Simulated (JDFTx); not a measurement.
## WC: 7 runs along one coordinate

System: WC (P-6m2, 2 atoms in the cell).
Method: Kohn-Sham DFT of a periodic cell, PBE, PseudoDojo-SR-PBE-0.5-standard, no spin polarisation (JDFTx 1.7.0 (patched build)).

The 7 runs differ only in the geometry, by an even scaling of the cell at fixed fractional positions. The structure derives from an entry of the Crystallography Open Database.

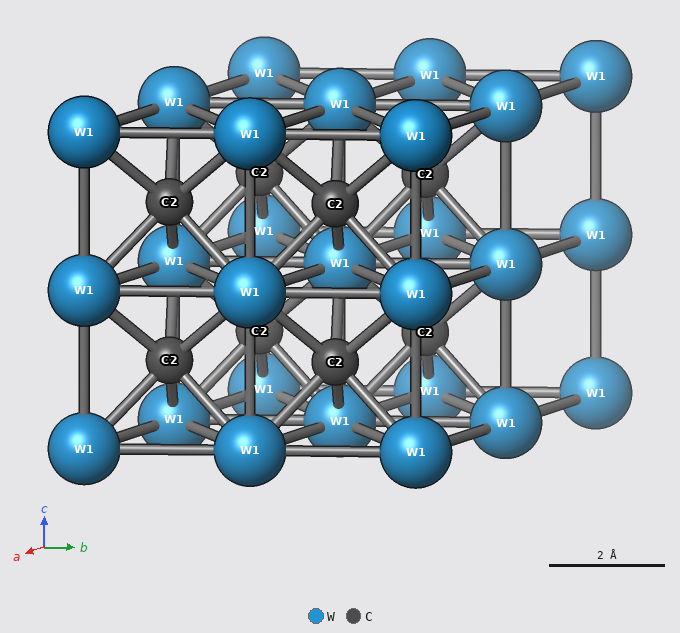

Figure 1. The structure of run 4 (ball-and-stick view of the cell of the calculation, repeated 2 × 2 × 2, seen at an oblique angle; atoms are numbered from 1 in the order of the input).

**Input of run 4**
```
lattice \
    5.4924889812    -2.7462444906     0.0000000000 \
    0.0000000000     4.7566349877     0.0000000000 \
    0.0000000000     0.0000000000     5.3603971251
coords-type Lattice
ion W      0.0000000000     0.0000000000     0.0000000000 1
ion C      0.6666666667     0.3333333333     0.5000000000 1

ion-species pseudo/W.upf
ion-species pseudo/C.upf
elec-cutoff 41
elec-ex-corr gga-PBE
kpoint-folding 10 10 9
elec-smearing Fermi 0.0018374661
elec-n-bands 15
electronic-SCF nIterations 100 energyDiffThreshold 1e-08
electronic-minimize nIterations 30 energyDiffThreshold 1e-7
forces-output-coords Cartesian

dump-name run.$VAR
dump End Ecomponents EigStats BandEigs Kpoints Forces Stress ElecDensity Dtot KEdensity
```

Command:
```bash
jdftx -c 1 -i WC.in -o WC.out
```

Run 6 differs from it as follows:
```diff
-    5.4924889812    -2.7462444906     0.0000000000 \
-    0.0000000000     4.7566349877     0.0000000000 \
-    0.0000000000     0.0000000000     5.3603971251
+    5.5647668617    -2.7823834309     0.0000000000 \
+    0.0000000000     4.8192294684     0.0000000000 \
+    0.0000000000     0.0000000000     5.4309367556
```

**Results, with one run withheld**

```csv
run,volume per atom (Å³),"free energy per atom, from the lowest run given (meV)",pressure (GPa)
1,9.754,78.60,34.75
2,9.961,40.46,24.06
3,10.169,15.50,14.41
4,10.376,2.41,5.72
5,10.584,0.00,−2.11
6,10.791,?,?
7,10.999,23.13,−15.50
```

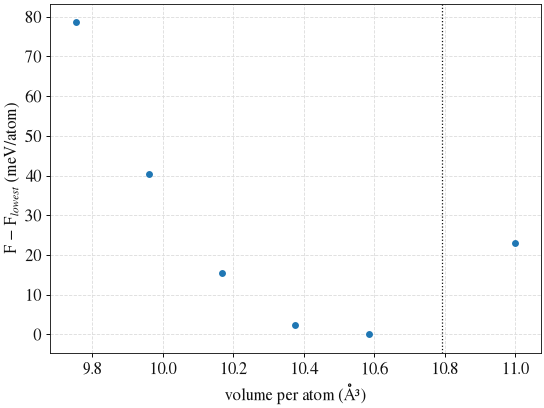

Figure 2. Free energy per atom of the runs given; the dotted line marks run 6.

Fit the runs given and predict run 6.

A cubic polynomial in V^(−2/3) (the Birch–Murnaghan form), fitted to the 6 runs given, misses them by at most 0.03 meV per atom. With x = V^(−2/3) − 0.21132 Å⁻², it reads F = 6.2413 + 4179.3 x + 6.6564e+05 x² + 5.5812e+05 x³ (meV per atom). At run 6 it gives 7.21 meV per atom, and the run itself gives 7.23. The slope of the fit gives a pressure −dF/dV of −9.03 GPa there, and the run prints −9.16 GPa. The two needn't agree exactly: the fit is approximate, and the printed stress is taken on a finite basis. The fit has its minimum at 10.529 Å³ per atom, where V d²F/dV² gives 387 GPa. Cell shape and fractional positions are held, so this is the stiffness under even scaling; the relaxed bulk modulus wasn't computed.

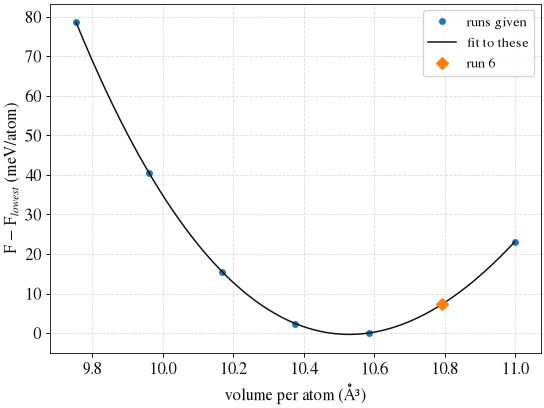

Figure 3. The fit and the withheld run.

**Some lines of the output (run 6)**
```
[...]
unit cell volume = 145.646
     Etot =      -74.7629152971118884
        F =      -74.7629882224431128
	HOMO-LUMO gap: +0.003651
	Optical gap  : +0.022215 at state 8 ( [ +0.000000 +0.100000 +0.333333 ] spin 0 )
```

Notes: Spin–orbit coupling is left out, which matters for W.

Run times: 7 timed runs behind this (PBE equation of state; inputs of 2 atoms) needed 46 to 72 s of wall time each (median 48 s), on one thread of Arm Neoverse V1. The hosts were shared with other jobs, which can slow a run.
